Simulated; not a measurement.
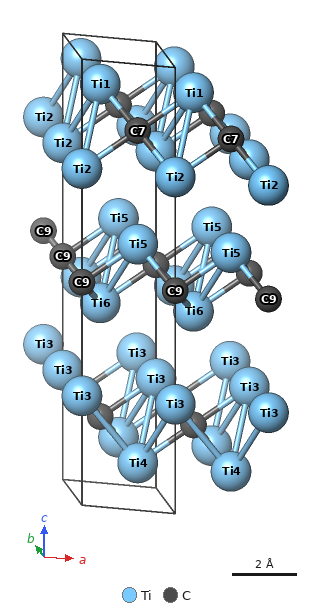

The starting point is a crystal of Ti2C (set up in R-3m). Style: ball-and-stick. Shown: the cell of the calculation, repeated 2 × 2 × 1 with one cell outlined, slightly off an axis.

The calculation used an electronic-structure code, DFT r2SCAN, scalar-relativistic, plane waves, PAW. Set-up: plane-wave cutoff 500 eV; k-point mesh 12 × 12 × 4; occupations gaussian; smearing width 0.1 eV; no spin polarisation.

Change: Strain along c alone, +2.0 %, is applied. The other axes are held and the atoms relaxed.

> Predict the response.

The energy rises by 3.8 meV per atom. The pressure goes from 0.0 to −2.1 GPa. The principal stresses (compression positive) are −4.4 GPa along c and −1.0 GPa across it. The volume changes by +2.0 %, with a = b unchanged at 3.078 Å, c 14.463 → 14.752 Å (+2.0 %). The largest moves relative to the cell, 0.016 Å, are those of Ti atoms. C stays in place. Among the bonded contacts that change: Ti–Ti 2.884 → 2.895 Å. The space group stays R-3m (No. 166).

Drawn alike, the variant:

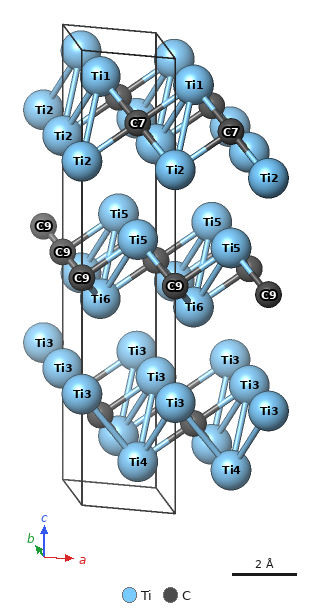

Limits of the set-up: without a dispersion correction the spacing of layers or molecules that only dispersion holds together is unreliable.

Wall time of the runs with 9 atoms in the input, where recorded: r2SCAN single point, 83 s; r2SCAN relaxation, 4.5 min. They ran on one thread of Intel Xeon at 2.5 GHz (Skylake/Cascade Lake). This isn't a like-for-like benchmark. The hosts were shared, so the times are rough. The program was a development build.
